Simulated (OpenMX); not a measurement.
# Energy of AlN along an even scaling of the cell

System: AlN (4 atoms in the cell).
Method: Kohn-Sham DFT of a periodic cell, PBE, OpenMX 2013 PBE set, no spin polarisation (OpenMX 3.8.5).

The 7 runs differ only in the geometry, by an even scaling of the cell at fixed fractional positions. The structure derives from an entry of the Crystallography Open Database.

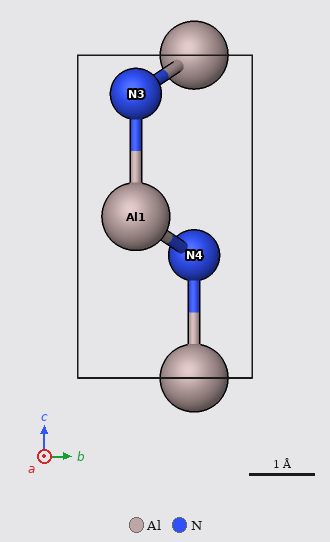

Figure 1. The structure of run 4 (ball-and-stick view of the cell of the calculation, along the a axis; atoms are numbered from 1 in the order of the input). An atom can appear more than once, as a periodic image.

### Input of run 4
```
System.CurrrentDirectory             ./
System.Name                          AlN
DATA.PATH                            ./DFT_DATA13
level.of.stdout                      1
level.of.fileout                     1
Species.Number                       2
<Definition.of.Atomic.Species
  Al  Al7.0-s2p1d1           Al_PBE13
  N   N6.0-s2p2              N_PBE13
Definition.of.Atomic.Species>

Atoms.Number                         4
Atoms.SpeciesAndCoordinates.Unit     FRAC
<Atoms.SpeciesAndCoordinates
    1  Al    0.6666666667    0.3333333333    0.5000000000   1.500  1.500
    2  Al    0.3333333333    0.6666666667    0.0000000000   1.500  1.500
    3  N     0.6666666667    0.3333333333    0.8800000000   2.500  2.500
    4  N     0.3333333333    0.6666666667    0.3800000000   2.500  2.500
Atoms.SpeciesAndCoordinates>

Atoms.UnitVectors.Unit               Ang
<Atoms.UnitVectors
     3.1130000000    0.0000000000    0.0000000000
    -1.5565000000    2.6959370820    0.0000000000
     0.0000000000    0.0000000000    4.9810000000
Atoms.UnitVectors>

scf.XcType                           GGA-PBE
scf.SpinPolarization                 off
scf.ElectronicTemperature            580.226
scf.energycutoff                     400.0
scf.maxIter                          100
scf.EigenvalueSolver                 band
scf.Kgrid                            11 11 7
scf.Mixing.Type                      rmm-diisk
scf.Init.Mixing.Weight               0.05
scf.Min.Mixing.Weight                0.001
scf.Max.Mixing.Weight                0.3
scf.Mixing.History                   25
scf.Mixing.StartPulay                8
scf.criterion                        1.0e-8
scf.stress.tensor                    on
MD.Type                              nomd
Band.dispersion                      on
Band.Nkpath                          9
<Band.kpath
   17   0.000000  0.000000  0.000000    0.500000  0.000000  0.000000  G M
   10   0.500000  0.000000  0.000000    0.333333  0.333333  0.000000  M K
   20   0.333333  0.333333  0.000000    0.000000  0.000000  0.000000  K G
    9   0.000000  0.000000  0.000000    0.000000  0.000000  0.500000  G A
   17   0.000000  0.000000  0.500000    0.500000  0.000000  0.500000  A L
   10   0.500000  0.000000  0.500000    0.333333  0.333333  0.500000  L H
   20   0.333333  0.333333  0.500000    0.000000  0.000000  0.500000  H A
    9   0.500000  0.000000  0.500000    0.500000  0.000000  0.000000  L M
    9   0.333333  0.333333  0.000000    0.333333  0.333333  0.500000  K H
Band.kpath>
```

Command:
```bash
openmx AlN.dat -nt 1 > AlN.std
```

Run 3 has the same physical settings and fractional positions; its lattice vectors (Å) are:
```
   3.092107    0.000000    0.000000
  -1.546053    2.677843    0.000000
   0.000000    0.000000    4.947569
```

### Results, with one run withheld

```csv
run,volume per atom (Å³),"free energy per atom, from the lowest run given (meV)",gap on the mesh (eV)
1,9.824,45.95,5.30
2,10.033,25.32,5.29
3,10.242,?,?
4,10.451,2.95,4.88
5,10.660,0.00,4.68
6,10.869,1.85,4.48
7,11.078,8.04,4.29
```

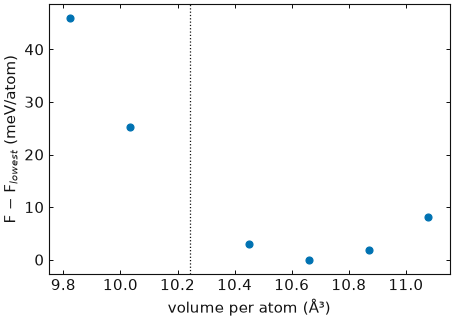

Figure 2. Free energy per atom of the runs given; the dotted line marks run 3.

What should run 3 give?

A cubic polynomial in V^(−2/3) (the Birch–Murnaghan form), fitted to the 6 runs given, misses them by under 0.01 meV per atom. With x = V^(−2/3) − 0.20894 Å⁻², it reads F = 2.4559 + 1804.3 x + 3.2882e+05 x² + 1.1403e+05 x³ (meV per atom). At run 3 it gives 11.20 meV per atom, and the run itself gives 11.20. The fit has its minimum at 10.680 Å³ per atom, where V d²F/dV² gives 186 GPa. Cell shape and fractional positions are held, so this is the stiffness under even scaling; the relaxed bulk modulus wasn't computed. The gap on the mesh goes, without turning, from 5.30 eV in run 1 to 4.29 eV in run 7; run 3 has 5.10 eV. These are gaps of this functional on this mesh, which can miss the band edges; they aren't the measured gap.

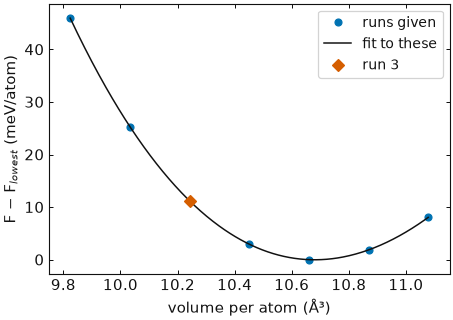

Figure 3. The fit and the withheld run.

### Some lines of the output (run 3)
```
[...]
  Cell_Volume =    276.457259013182 (Bohr^3)
        Total energy (Hartree) at MD = 1
   kloop=0
   kloop=1
   kloop=423
```

Notes: With a small basis of atomic orbitals these values can differ much from converged plane-wave results.

Wall time of the runs with 4 atoms in the input: PBE single point (6 runs), 85 to 95 s each; PBE band structure, 1.8 min. They ran on one thread of Intel Xeon 6975P-C (Granite Rapids). Each time covers all that its run computed. The hosts were shared with other jobs.
